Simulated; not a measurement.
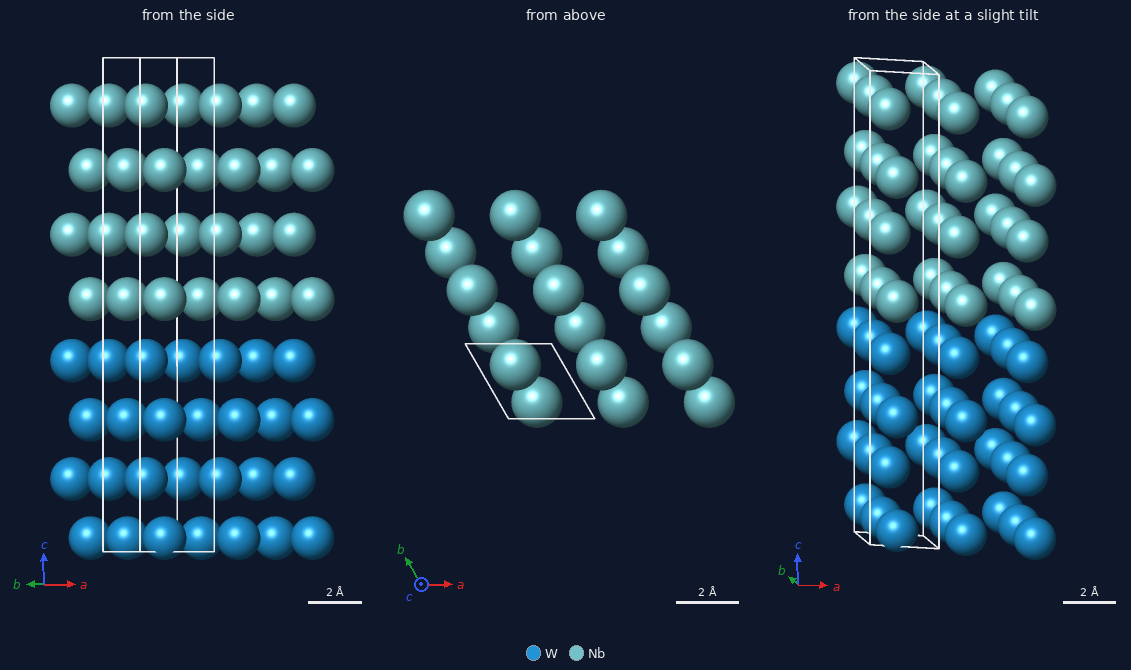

A spheres-only picture of a periodic stack of two materials, seen from the side, from above and from the side at a slight tilt; the box is the simulation cell in a reduced setting, and 3×3 cells are drawn in the plane (a layer on the cell's face shows at both ends).

Question: What does the stack consist of?

Answer: W (1 1 1) (Fm-3m, 4 atoms) and Nb (1 1 1) (Fm-3m, 4 atoms).

Question: Give the in-plane cell and the period of the stack.

Answer: The in-plane vectors are 2.83 and 2.83 Å long, those of W, to which Nb is strained; the stack repeats after 18.9 Å.

The atoms and the stacking vector were relaxed with DFT PBEsol, scalar-relativistic, plane waves, PAW, the in-plane cell held. The two parents, named as they started, are listed structures, not always the stable forms, and thin layers can change their stacking on relaxation.

Time and hardware: the PBEsol cell relaxation behind this (8 atoms in its input) took 8.4 min on one thread (processor not recorded). The program was a development build.
